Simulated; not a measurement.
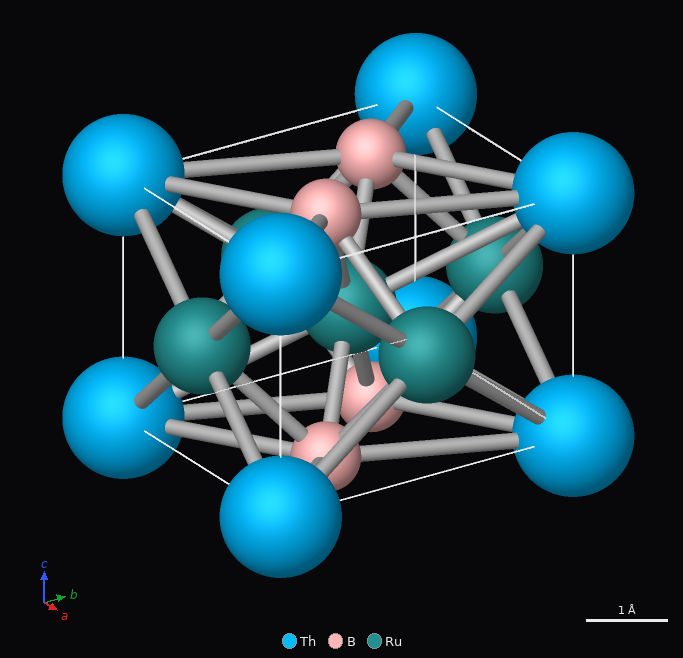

Structure drawing (ball-and-stick), viewed slightly off an axis. The conventional unit cell is outlined; an atom on or near a face, edge or corner is repeated at each equivalent position.

Bond cut-offs: B–Ru up to 2.82 Å, B–Th up to 3.77 Å, Ru–Th up to 3.54 Å (cut-off distances).

The composition is ThB$_{2}$Ru$_{3}$.

Question: Give the prototype.

Answer: CeCo₃B₂ type.

Question: How do the bonded atoms link up through the crystal?

Answer: The bonds build a three-dimensional framework.

It goes back to a structure as deposited in the Crystallography Open Database. It was relaxed at fixed volume with DFT PBEsol, scalar-relativistic, plane waves, PAW.

At this level of theory the cell isn't at rest (stretched, at -14 GPa), so its distances can differ from those at equilibrium, the more so the softer the solid.

Cost: a run of the PBEsol fixed-volume relaxation behind this (6 atoms in its input) took 2.6 s (wall time) on 4 threads of Arm Neoverse V1, with a peak memory of 0.46 GiB. The host was shared, so the time is rough. The program was a development build.
